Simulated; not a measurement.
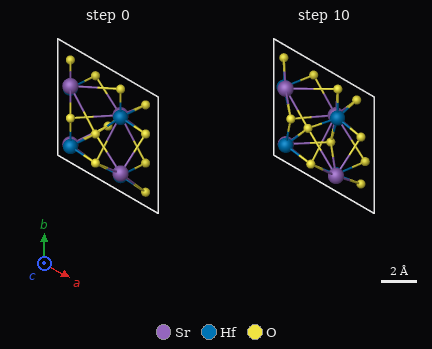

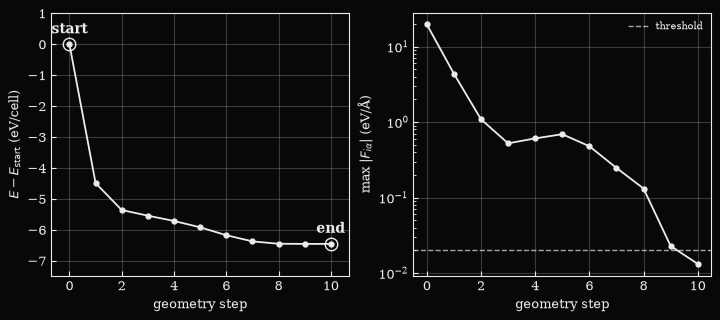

First and last geometry of a relaxation of a defect cell of composition Sr4Hf4O11 (cell charge +2) (started half-way along a vacancy jump, in the symmetry of that start), with the history of the run. Style: ball-and-stick. Shown: the cell of the calculation (origin shifted), along the c axis.

Computed with an electronic-structure code, DFT PBEsol, scalar-relativistic, plane waves, PAW. Settings: plane-wave cutoff 420 eV; k-point mesh 4 × 4 × 4; occupations gaussian; smearing width 0.05 eV; no spin polarisation; atoms relaxed in a fixed cell; force threshold 0.02 eV/Å; at most 60 steps.

Question: What do the curves and the structures tell?

Answer: It converged. The atom that moves furthest is an O atom (1.02 Å along [2 −3 −1]). Largest moves by element: O 1.02 Å, Sr 0.22 Å, Hf 0.19 Å. The lattice vectors keep their values. Some distances before and after: Hf–O 3.171 → 2.130 Å, O–Sr 3.775 → 3.203 Å, O–Sr 3.130 → 2.595 Å, Hf–O 1.527 → 2.061 Å. New bonds form: Hf–O (3.17 → 2.13 Å). Bond angles that change, for instance: O–Hf–O 128.2° → 94.2°, O–Hf–O 137.9° → 165.0°, Hf–O–Hf 180.0° → 153.0°. After 10 geometry steps the energy has fallen by 6.448 eV per cell of the calculation. The largest force component goes from 20 to 0.013 eV/Å.

Limits of the set-up: the periodic images lie only 7.1 Å apart, so the values are limited by the cell's size; the cell is charged, on a uniform background, and energies carry no finite-size correction.

The PBEsol relaxation behind this (19 atoms in its input) needed 4.4 min of wall time on 4 threads of Intel Xeon Platinum 8488C (Sapphire Rapids), with a peak memory of 1.4 GiB. Launch command: `dft run input.yaml --threads 4 --pin off --max-ram 9216MiB --backend cpu --events-out ev --progress --plain --runs-dir out`. The host was shared, so the time is rough. The program was a development build.
